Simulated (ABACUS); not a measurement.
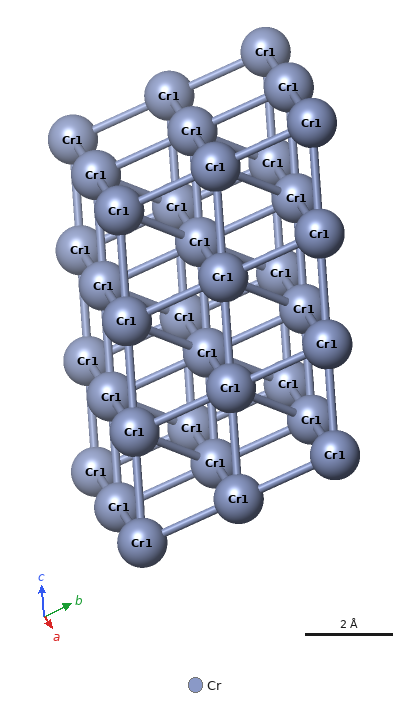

Fig. 1: The structure as given in the input (ball-and-stick view of the cell of the calculation, repeated 2 × 2 × 3, seen slightly off an axis; atoms are numbered from 1 in the order of the input).

## Electronic-structure run, with input and output: Cr

System: Cr (Im-3m, 1 atom in the cell).
Method: Kohn-Sham DFT of a periodic cell, LDA, GBRV ultrasoft 1.5 LDA, spin-polarised (ABACUS 3.10.1).

The structure derives from a Materials Project entry. It belongs to a series of runs on one base structure; here: bands on the converged density.

## Input
```
INPUT_PARAMETERS
suffix              Cr
calculation         nscf
basis_type          pw
pseudo_dir          ./
symmetry            -1
dft_functional      pz
ecutwfc             40.0
pseudo_rcut         10
nspin               2
nbands              19
ks_solver           dav
smearing_method     fd
smearing_sigma      0.00367493
scf_thr             1e-08
scf_nmax            100
mixing_type         broyden
mixing_beta         0.4
ecutrho             320.0
init_chg            file
pw_diag_thr         1e-07
out_band            1
kpar                4
```

## File STRU
```
ATOMIC_SPECIES
Cr 51.9961 cr_lda_v1.5.uspp.F.UPF

LATTICE_CONSTANT
1.8897261246

LATTICE_VECTORS
1.4844496776 1.4844496776 1.4844496776
-1.4844496776 1.4844496776 1.4844496776
-1.4844496776 -1.4844496776 1.4844496776

ATOMIC_POSITIONS
Direct

Cr
0.0
1
0.0000000000 0.0000000000 0.0000000000 1 1 1 mag 3
```

## File KPT
```
K_POINTS
8
Line
0.00000000 0.00000000 0.00000000 10 // G
-0.50000000 -0.50000000 -0.50000000 10 // H
0.00000000 0.00000000 -0.50000000 10 // N
0.00000000 0.00000000 0.00000000 10 // G
-0.25000000 0.25000000 -0.25000000 10 // P
-0.50000000 -0.50000000 -0.50000000 1 // H
-0.25000000 0.25000000 -0.25000000 10 // P
0.00000000 0.00000000 -0.50000000 1 // N
```

Launch command:
```bash
OMP_NUM_THREADS=1 mpirun -np 4 abacus > log
```

## The program's output
```
ABACUS v3.10.1

               Atomic-orbital Based Ab-initio Computation at UStc

 ------------------------------------------------------------------------------------

 READING GENERAL INFORMATION
                           global_out_dir = OUT.Cr/
                           global_in_card = INPUT
                               pseudo_dir = ./
                              orbital_dir =
                                    DSIZE = 4
                                    GSIZE = 1

 READING UNITCELL INFORMATION
                                    ntype = 1
                  lattice constant (Bohr) = 1.88973
              lattice constant (Angstrom) = 1

 READING ATOM TYPE 1
                               atom label = Cr
                      L=0, number of zeta = 1
                      L=1, number of zeta = 1
                      L=2, number of zeta = 1
             number of atom for this type = 1
               magnetization of element 1 = 3

                        TOTAL ATOM NUMBER = 1
DIRECT COORDINATES
    atom                   x                   y                   z     mag                  vx                  vy                  vz
taud_Cr1            0.0000000000        0.0000000000        0.0000000000  3.0000        0.0000000000        0.0000000000        0.0000000000

                          Volume (Bohr^3) = 88.2984
                             Volume (A^3) = 13.0845

 Lattice vectors: (Cartesian coordinate: in unit of a_0)
             +1.48445            +1.48445            +1.48445
             -1.48445            +1.48445            +1.48445
             -1.48445            -1.48445            +1.48445
 Reciprocal vectors: (Cartesian coordinate: in unit of 2 pi/a_0)
            +0.336825                  -0           +0.336825
            -0.336825           +0.336825                  -0
                   +0           -0.336825           +0.336825
 The esolver type has been set to : ksdft_pw

                PAO radial cut off (Bohr) = 10

 Read in pseudopotential file is cr_lda_v1.5.uspp.F.UPF
                     pseudopotential type = US
          exchange-correlation functional = PZ
                 nonlocal core correction = 1
                        valence electrons = 14
                                     lmax = 2
                           number of zeta = 4
                     number of projectors = 6
                           L of projector = 0
                           L of projector = 0
                           L of projector = 1
                           L of projector = 1
                           L of projector = 2
                           L of projector = 2
     initial pseudo atomic orbital number = 10
 The readin total magnetization is 3

 SETUP THE ELECTRONS NUMBER
            electron number of element Cr = 14
      total electron number of element Cr = 14
            AUTOSET number of electrons:  = 14
                           occupied bands = 7
                                   NBANDS = 19
                                   NLOCAL = 9

%%%%%%%%%%%%%%%%%%%%%%%%%%%%%%%%%%%%%%%%%%%%%%%%%%%%%%%%%%%%%%%%%%%%%%%%%%%%%%%%%%%%%%%%%%%%%%%%%%%%%%%%%%
 Warning: the number of valence electrons in pseudopotential > 6 for Cr: [Ar] 3d5 4s1
 Pseudopotentials with additional electrons can yield (more) accurate outcomes, but may be less efficient.
 If you're confident that your chosen pseudopotential is appropriate, you can safely ignore this warning.
%%%%%%%%%%%%%%%%%%%%%%%%%%%%%%%%%%%%%%%%%%%%%%%%%%%%%%%%%%%%%%%%%%%%%%%%%%%%%%%%%%%%%%%%%%%%%%%%%%%%%%%%%%

 SETUP THE PLANE WAVE BASIS
 energy cutoff for charge/potential (unit:Ry) = 160
            fft grid for charge/potential = [ 20, 20, 20 ]
                        fft grid division = [ 1, 1, 1 ]
        big fft grid for charge/potential = [ 27, 27, 27 ]
                                     nbxx = 19683
                                     nrxx = 8000

 SETUP PLANE WAVES FOR CHARGE/POTENTIAL
                    number of plane waves = 3043
                         number of sticks = 281

 PARALLEL PW FOR CHARGE/POTENTIAL
     PROC   COLUMNS(POT)             PW
        1            281           3043
 --------------- sum -------------------
        1            281           3043
                            number of |g| = 59
                                  max |g| = 14.2948
                                  min |g| = 0

 energy cutoff for dense charge/potential (unit:Ry) = 320
      fft grid for dense charge/potential = [ 27, 27, 27 ]
                                     nrxx = 19683

 SETUP PLANE WAVES FOR dense CHARGE/POTENTIAL
                    number of plane waves = 8583
                         number of sticks = 561

 PARALLEL PW FOR dense CHARGE/POTENTIAL
     PROC   COLUMNS(POT)             PW
        1            561           8583
 --------------- sum -------------------
        1            561           8583
                            number of |g| = 118
                                  max |g| = 28.8166
                                  min |g| = 0

----------- Double Check Mixing Parameters Begin ------------
mixing_type: broyden
mixing_beta: 0.4
mixing_gg0: 1
mixing_gg0_min: 0.1
mixing_beta_mag: 1.6
mixing_gg0_mag: 0
mixing_ndim: 8
----------- Double Check Mixing Parameters End ------------

 SETUP K-POINTS
                                    nspin = 2
                                   nkstot = 62
K-POINTS DIRECT COORDINATES
 KPOINTS    DIRECT_X    DIRECT_Y    DIRECT_Z  WEIGHT
       1  0.00000000  0.00000000  0.00000000  1.0000
       2 -0.05000000 -0.05000000 -0.05000000  1.0000
       3 -0.10000000 -0.10000000 -0.10000000  1.0000
       4 -0.15000000 -0.15000000 -0.15000000  1.0000
       5 -0.20000000 -0.20000000 -0.20000000  1.0000
       6 -0.25000000 -0.25000000 -0.25000000  1.0000
       7 -0.30000000 -0.30000000 -0.30000000  1.0000
       8 -0.35000000 -0.35000000 -0.35000000  1.0000
       9 -0.40000000 -0.40000000 -0.40000000  1.0000
      10 -0.45000000 -0.45000000 -0.45000000  1.0000
      11 -0.50000000 -0.50000000 -0.50000000  1.0000
      12 -0.45000000 -0.45000000 -0.50000000  1.0000
      13 -0.40000000 -0.40000000 -0.50000000  1.0000
      14 -0.35000000 -0.35000000 -0.50000000  1.0000
      15 -0.30000000 -0.30000000 -0.50000000  1.0000
      16 -0.25000000 -0.25000000 -0.50000000  1.0000
      17 -0.20000000 -0.20000000 -0.50000000  1.0000
      18 -0.15000000 -0.15000000 -0.50000000  1.0000
      19 -0.10000000 -0.10000000 -0.50000000  1.0000
      20 -0.05000000 -0.05000000 -0.50000000  1.0000
      21  0.00000000  0.00000000 -0.50000000  1.0000
      22  0.00000000  0.00000000 -0.45000000  1.0000
      23  0.00000000  0.00000000 -0.40000000  1.0000
      24  0.00000000  0.00000000 -0.35000000  1.0000
      25  0.00000000  0.00000000 -0.30000000  1.0000
      26  0.00000000  0.00000000 -0.25000000  1.0000
      27  0.00000000  0.00000000 -0.20000000  1.0000
      28  0.00000000  0.00000000 -0.15000000  1.0000
      29  0.00000000  0.00000000 -0.10000000  1.0000
      30  0.00000000  0.00000000 -0.05000000  1.0000
[... 32 further k points ...]

           k-point number in this process = 16
       minimum distributed K point number = 15
                             nks(nspin=2) = 32
                          nkstot(nspin=2) = 124

[... K-POINTS CARTESIAN COORDINATES: 32 rows ...]

[... K-POINTS DIRECT COORDINATES: 32 rows ...]

 SETUP PLANE WAVES FOR WAVE FUNCTIONS
     energy cutoff for wavefunc (unit:Ry) = 40
              fft grid for wave functions = [ 20, 20, 20 ]
                    number of plane waves = 627
                         number of sticks = 99

 PARALLEL PW FOR WAVE FUNCTIONS
     PROC   COLUMNS(POT)             PW
        1             99            627
 --------------- sum -------------------
        1             99            627

 SETUP NONLOCAL PSEUDOPOTENTIALS IN PLANE WAVE BASIS
 Cr non-local projectors:
 projector 1 L=0
 projector 2 L=0
 projector 3 L=1
 projector 4 L=1
 projector 5 L=2
 projector 6 L=2
      TOTAL NUMBER OF NONLOCAL PROJECTORS = 18

 Init Non-Local PseudoPotential table :
 Init Non-Local-Pseudopotential done.

                                     npwx = 394

 Make real space PAO into reciprocal space.
       max mesh points in Pseudopotential = 679
     dq(describe PAO in reciprocal space) = 0.01
                                    max q = 763

 number of pseudo atomic orbitals for Cr is 4
WARNING: norm of atomic wavefunction # 3 of atomic type Cr is 0.999996, renormalized

 -------------------------------------------
 NONSELF-CONSISTENT
 -------------------------------------------
                                 init_chg = file
 try to read charge from file
 Read in the charge density: OUT.Cr//Cr-CHARGE-DENSITY.restart

 PW ALGORITHM --------------- ION=   1  ELEC=   1--------------------------------
 k(1/124) Iter steps (avg)=11 threshold=1e-07
 k(2/124) Iter steps (avg)=9 threshold=1e-07
 k(3/124) Iter steps (avg)=10 threshold=1e-07
 k(4/124) Iter steps (avg)=11 threshold=1e-07
 k(5/124) Iter steps (avg)=9 threshold=1e-07
 k(6/124) Iter steps (avg)=9 threshold=1e-07
 k(7/124) Iter steps (avg)=9 threshold=1e-07
 k(8/124) Iter steps (avg)=9 threshold=1e-07
 k(9/124) Iter steps (avg)=9 threshold=1e-07
 k(10/124) Iter steps (avg)=11 threshold=1e-07
 k(11/124) Iter steps (avg)=16 threshold=1e-07
 k(12/124) Iter steps (avg)=14 threshold=1e-07
 k(13/124) Iter steps (avg)=11 threshold=1e-07
 k(14/124) Iter steps (avg)=11 threshold=1e-07
 k(15/124) Iter steps (avg)=13 threshold=1e-07
 k(16/124) Iter steps (avg)=13 threshold=1e-07
 k(17/124) Iter steps (avg)=11 threshold=1e-07
 k(18/124) Iter steps (avg)=9 threshold=1e-07
 k(19/124) Iter steps (avg)=9 threshold=1e-07
 k(20/124) Iter steps (avg)=10 threshold=1e-07
 k(21/124) Iter steps (avg)=10 threshold=1e-07
 k(22/124) Iter steps (avg)=9 threshold=1e-07
 k(23/124) Iter steps (avg)=9 threshold=1e-07
 k(24/124) Iter steps (avg)=9 threshold=1e-07
 k(25/124) Iter steps (avg)=9 threshold=1e-07
 k(26/124) Iter steps (avg)=12 threshold=1e-07
 k(27/124) Iter steps (avg)=20 threshold=1e-07
 k(28/124) Iter steps (avg)=13 threshold=1e-07
 k(29/124) Iter steps (avg)=11 threshold=1e-07
 k(30/124) Iter steps (avg)=11 threshold=1e-07
 k(31/124) Iter steps (avg)=12 threshold=1e-07
 k(32/124) Iter steps (avg)=12 threshold=1e-07
[... levels at 32 k points of this process ...]

          total magnetism (Bohr mag/cell) = -0.000137874
       absolute magnetism (Bohr mag/cell) = 0.000277568
                        nelec for spin up = 6.99993
                      nelec for spin down = 7.00007

 Density error is 0.00000000000
                          Error Threshold = 1.00000000000e-07
----------------------------------------------------------
     Energy           Rydberg                 eV
----------------------------------------------------------
 E_KohnSham     -175.5140140328      -2387.9906696978
 E_KS(sigma->0) -175.5137007213      -2387.9864068770
 E_Harris       -175.5140140328      -2387.9906696978
 E_band         -13.3879504297       -182.1524103850
 E_one_elec     -65.5934106659       -892.4441363108
 E_Hartree      39.2451465333        533.9576116979
 E_xc           -22.0282154381       -299.7092467298
 E_Ewald        -127.1369078392      -1729.7863727135
 E_entropy(-TS) -0.0006266229        -0.0085256415
 E_descf        0.0000000000         0.0000000000
 E_exx          0.0000000000         0.0000000000
 E_Fermi        1.2246117571         16.6616977347
----------------------------------------------------------

 charge density convergence is achieved
 final etot is -2387.9906697 eV
 EFERMI = 16.661697735 eV

 STATE ENERGY(eV) AND OCCUPATIONS    NSPIN == 2
SPIN UP :
 1/16 kpoint (Cartesian) = 0.0000 0.0000 0.0000 (369 pws)
       1       -54.7657      0.0161290
       2       -26.0521      0.0161290
       3       -26.0521      0.0161290
       4       -26.0521      0.0161290
       5        9.05221      0.0161290
       6        15.6817      0.0161290
       7        15.6817      0.0161290
       8        15.6817      0.0161290
       9        17.3866    8.14783e-09
      10        17.3866    8.14783e-09
      11        37.8655        0.00000
      12        37.8655        0.00000
      13        37.8655        0.00000
      14        43.9709        0.00000
      15        43.9709        0.00000
      16        46.8359        0.00000
      17        46.8359        0.00000
      18        46.8359        0.00000
      19        47.7172        0.00000

 2/16 kpoint (Cartesian) = 0.0000 0.0000 -0.033683 (373 pws)
       1       -54.7593      0.0161290
       2       -26.0738      0.0161290
       3       -26.0623      0.0161290
       4       -26.0623      0.0161290
       5        9.25179      0.0161290
       6        15.6747      0.0161290
       7        15.6747      0.0161290
       8        15.7457      0.0161290
       9        17.2619    9.87669e-08
      10        17.4341    3.14928e-09
      11        37.1493        0.00000
      12        37.9162        0.00000
      13        37.9162        0.00000
      14        42.5970        0.00000
      15        45.1673        0.00000
      16        45.1774        0.00000
      17        45.1774        0.00000
      18        46.8452        0.00000
      19        47.1285        0.00000

 3/16 kpoint (Cartesian) = 0.0000 0.0000 -0.067365 (365 pws)
       1       -54.7411      0.0161290
       2       -26.1337      0.0161290
       3       -26.0921      0.0161290
       4       -26.0921      0.0161290
       5        9.83012      0.0161290
       6        15.6703      0.0161290
       7        15.6703      0.0161290
       8        15.9328      0.0161290
       9        16.9024    0.000129721
      10        17.5661    2.24738e-10
      11        35.8478        0.00000
      12        37.7698        0.00000
      13        37.7698        0.00000
      14        40.2063        0.00000
      15        43.8679        0.00000
      16        43.8679        0.00000
      17        46.8805        0.00000
      18        47.1971        0.00000
      19        47.8911        0.00000

 4/16 kpoint (Cartesian) = 0.0000 0.0000 -0.10105 (373 pws)
       1       -54.7133      0.0161290
       2       -26.2173      0.0161290
       3       -26.1390      0.0161290
       4       -26.1390      0.0161290
       5        10.7199      0.0161290
       6        15.7109      0.0161290
       7        15.7109      0.0161290
       8        16.2288      0.0161262
       9        16.3517      0.0160963
      10        17.7610    4.55995e-12
      11        34.6695        0.00000
      12        36.7978        0.00000
      13        36.7978        0.00000
      14        37.9169        0.00000
      15        43.9051        0.00000
      16        43.9051        0.00000
      17        46.9638        0.00000
      18        47.2629        0.00000
      19        51.3787        0.00000

 5/16 kpoint (Cartesian) = 0.0000 0.0000 -0.13473 (386 pws)
       1       -54.6796      0.0161290
       2       -26.3066      0.0161290
       3       -26.1992      0.0161290
       4       -26.1992      0.0161290
       5        11.7847      0.0161290
       6        15.6763      0.0161290
       7        15.8466      0.0161290
       8        15.8466      0.0161290
       9        16.6102      0.0118852
      10        18.0299    2.10809e-14
      11        33.7684        0.00000
      12        35.0752        0.00000
      13        35.0752        0.00000
      14        36.0530        0.00000
      15        45.1723        0.00000
      16        45.1723        0.00000
      17        47.1272        0.00000
      18        47.3155        0.00000
      19        52.7965        0.00000

 6/16 kpoint (Cartesian) = 0.0000 0.0000 -0.16841 (378 pws)
       1       -54.6438      0.0161290
       2       -26.3852      0.0161290
       3       -26.2672      0.0161290
       4       -26.2672      0.0161290
       5        12.7710      0.0161290
       6        14.9539      0.0161290
       7        16.1180      0.0161287
       8        16.1180      0.0161287
       9        17.0443    7.65410e-06
      10        18.5080    1.48068e-18
      11        33.0794        0.00000
      12        33.0794        0.00000
      13        33.1354        0.00000
      14        34.7558        0.00000
      15        47.1330        0.00000
      16        47.1330        0.00000
      17        47.2623        0.00000
      18        47.4065        0.00000
      19        50.0976        0.00000

[... levels at 26 further k points ...]

 --------------------------------------------
 !FINAL_ETOT_IS -2387.990669697755 eV
 --------------------------------------------

 Output bands in file: OUT.Cr/BANDS_1.dat

 Output bands in file: OUT.Cr/BANDS_2.dat
```

## Standard output
```
ABACUS v3.10.1

               Atomic-orbital Based Ab-initio Computation at UStc

%%%%%%%%%%%%%%%%%%%%%%%%%%%%%%%%%%%%%%%%%%%%%%%%%%%%%%%%%%%%%%%%%%%%%%%%%%%%%%%%%%%%%%%%%%%%%%%%%%%%%%%%%
 Warning: the number of valence electrons in pseudopotential > 6 for Cr: [Ar] 3d5 4s1
 Pseudopotentials with additional electrons can yield (more) accurate outcomes, but may be less efficient.
 If you're confident that your chosen pseudopotential is appropriate, you can safely ignore this warning.
%%%%%%%%%%%%%%%%%%%%%%%%%%%%%%%%%%%%%%%%%%%%%%%%%%%%%%%%%%%%%%%%%%%%%%%%%%%%%%%%%%%%%%%%%%%%%%%%%%%%%%%%%

 UNIFORM GRID DIM        : 20 * 20 * 20
 UNIFORM GRID DIM(BIG)   : 27 * 27 * 27
 UNIFORM GRID DIM(DENSE) : 27 * 27 * 27
 ---------------------------------------------------------
 ---------------------------------------------------------
 SPIN    KPOINTS         PROCESSORS  THREADS
 2       124             4           4
 ---------------------------------------------------------
 Use plane wave basis
 ---------------------------------------------------------
 ELEMENT NATOM       XC
 Cr      1
 ---------------------------------------------------------
 Initial plane wave basis and FFT box
 ---------------------------------------------------------
 -------------------------------------------
 NONSELF-CONSISTENT :
 -------------------------------------------
 START CHARGE      : file
 ITER      TMAG       AMAG        ETOT/eV          EDIFF/eV         DRHO     TIME/s
 DA1     -1.38e-04   2.78e-04  -2.38799067e+03   0.00000000e+00   0.0000e+00   0.64
```

## Results in brief

```csv
quantity,value
outcome,converged
space group (tolerance 0.01 Å),Im-3m (229)
electrons treated,14
Fermi energy of the self-consistent step,16.488 eV
net moment of the cell,0.00 μB
integrated absolute moment,0.00 μB
hardware,"4 threads of Intel Xeon (Sapphire Rapids), 64 GiB of memory available, shared host"
wall time,1.3 s (CPU time 4.8 s)
peak memory,0.36 GiB
```
